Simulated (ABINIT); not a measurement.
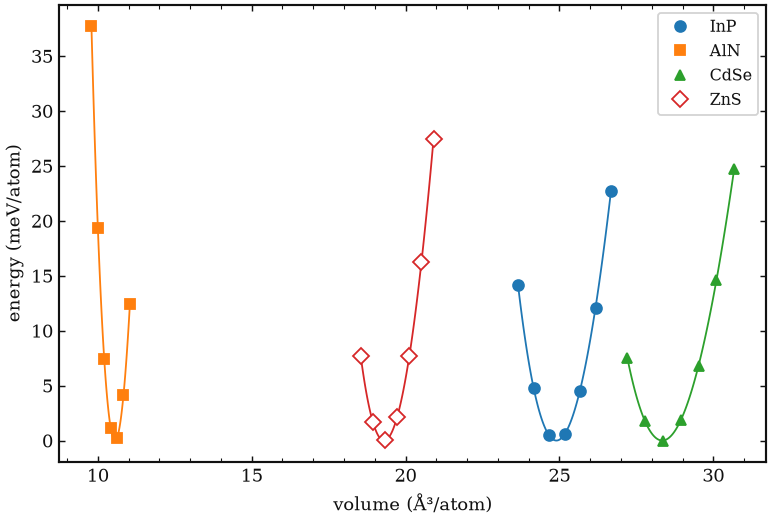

The picture above shows the energy against volume, with one curve for each compound, for AlN, CdSe, InP and ZnS (all in space group F-43m (No. 216)).

Computed with ABINIT 10.8.3: plane-wave DFT, no spin polarisation; energies at scaled volumes of the given cell, shape and fractions fixed, counted from the fit's minimum, third-order Birch-Murnaghan fit. Level: PBE with D2.

occupations Fermi–Dirac; smearing width 0.05 eV; potentials JTH PAW PBE v2.0.

Settings that differ: InP: wave cutoff 544 eV, k mesh 8×8×8; AlN: wave cutoff 680 eV, k mesh 10×10×10; CdSe: wave cutoff 463 eV, k mesh 8×8×8; ZnS: wave cutoff 544 eV, k mesh 9×9×9.

Order the curves by fitted equilibrium volume, smallest first.

Answer. AlN 10.559, ZnS 19.302, InP 24.902, CdSe 28.343 Å³/atom.

Order the curves by fitted bulk modulus, smallest first.

Answer. CdSe 48.6, InP 65.8, ZnS 76.5, AlN 192.9 GPa.

Caveats: pressures at fixed basis lie under the slope of the energies; the cutoff is too low for a sound stress, which is left out.

Cost: 4 timed runs behind this (PBE+D2 equation of state; inputs of 2 atoms) took 65 s to 3.4 min of wall time each, on one thread of various Arm Neoverse and Intel Xeon processors. Launch command: `abinit run.abi > log 2>&1`. The hosts were shared with other jobs.
